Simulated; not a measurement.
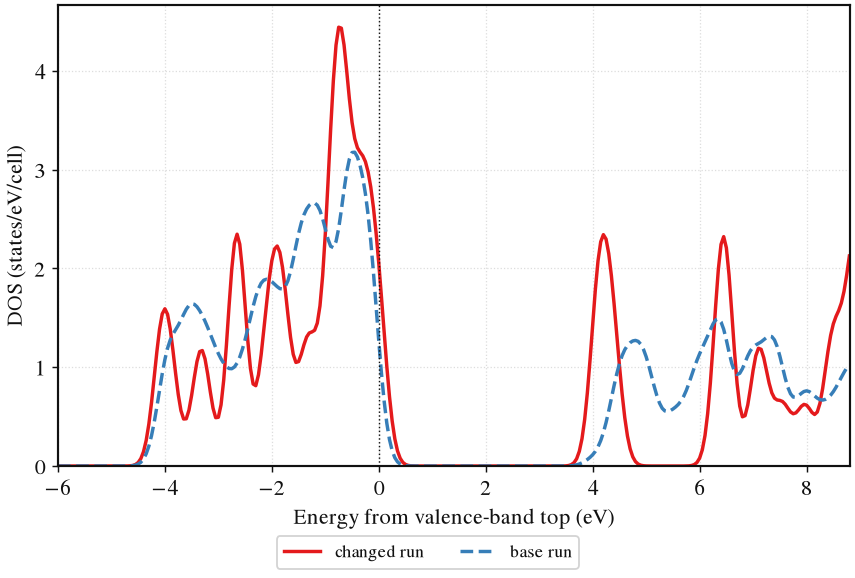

Densities of states of two runs on LiC, space group Immm (No. 71), 4 atoms in the cell, each from its own valence-band top, built from the levels of each run's k mesh with Gaussians 0.4 eV wide, which blur the band edges.

Input of the base run:

```
crystal:
  lattice:
    - [-1.80373132, 2.38614095, 2.68406284]
    - [1.80373132, -2.38614095, 2.68406284]
    - [1.80373132, 2.38614095, -2.68406284]
  atoms:
    - { symbol: C, position: [0.1269, 0.0, 0.1269] }
    - { symbol: C, position: [0.8731, 0.0, 0.8731] }
    - { symbol: Li, position: [0.736, 0.236, 0.5] }
    - { symbol: Li, position: [0.264, 0.764, 0.5] }
  symmetry: { tolerance: 0.0003 }
kpoints:
  mp_grid: { grid: [6, 6, 6], shift: [0, 0, 0] }
magnetization:
  spin_polarized: false
scf:
  occupations: { method: fermi_dirac }
hamiltonian:
  pseudopotentials: { kind: paw }
  xc: r2scan
basis:
  ecutwfc: 500
output:
  forces: true
  stress: true
  eigenvalues: true
```

Command:
```bash
dft run input.yaml --threads 1 --pin off --max-ram 2560MiB --backend cpu --events-out ev --progress --plain --runs-dir out
```

The second run changes kpoints.mp_grid.grid from [6, 6, 6] to [2, 2, 2].

### What does the change do to the electronic structure?

The base run has a gap of 4.01 eV on its mesh; the changed run has a gap of 4.12 eV on its mesh. The coarser mesh has fewer levels, so its curve breaks up into taller, sparser peaks. The free energy rises by 41 meV an atom. The changed setting is too loose to trust, so the base run is the one to use.

On the base run: The atoms aren't at rest in this cell (largest force 3.4 eV/Å), so the relaxed material can differ.

Of two timed runs behind this (inputs of 4 atoms), the shorter took 2.1 s of wall time and the longer 4.7 s, on one thread of Arm Neoverse V1. The hosts were shared with other jobs. The program was a development build.
